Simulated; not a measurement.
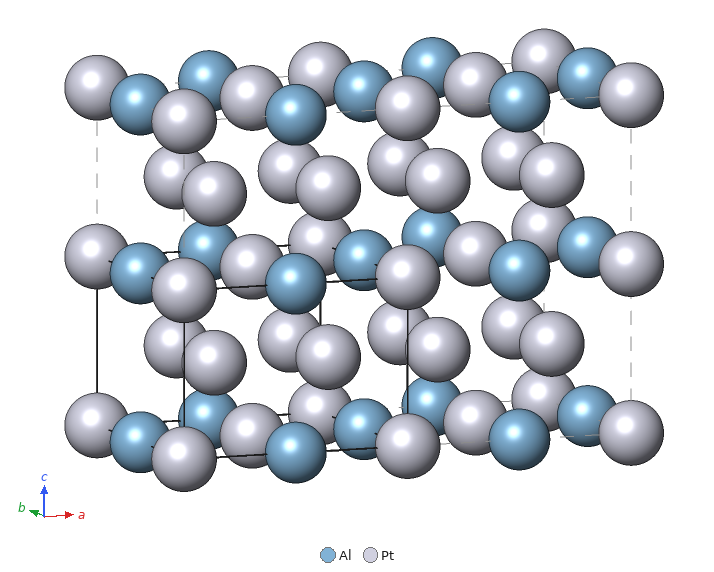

A spheres-only picture of a crystal structure, seen slightly off an axis. The drawing covers 2×1×2 cells, and the solid lines enclose one conventional unit cell. Cell: a = 5.534 Å, b = 5.534 Å, c = 3.942 Å, α = 90.00°, β = 90.00°, γ = 90.00°.

The structure is one of AlPt3. It is primitive tetragonal, space group P4/mbm (No. 127). Counting shared atoms by their share gives 2 Al, 6 Pt, or 8 atoms. The coordination shell of Al holds twelve Pt in a cuboctahedral arrangement at about 2.7 to 2.9 Å. Pt is linked to eight Pt and four Al in a cuboctahedral arrangement (about 2.8 Å to Pt, 2.7 to 2.9 Å to Al).

The structure comes from a structure listed in the Materials Project. Earlier steps of the study may have refined or changed the cell and positions. The program was used for an electronic-structure calculation on it.

Run time: the PBE single point behind this (8 atoms in its input) needed 7.2 s of wall time on one thread of Arm Neoverse V2, with a peak memory of 0.41 GiB. The host was shared, and the program was a development build.
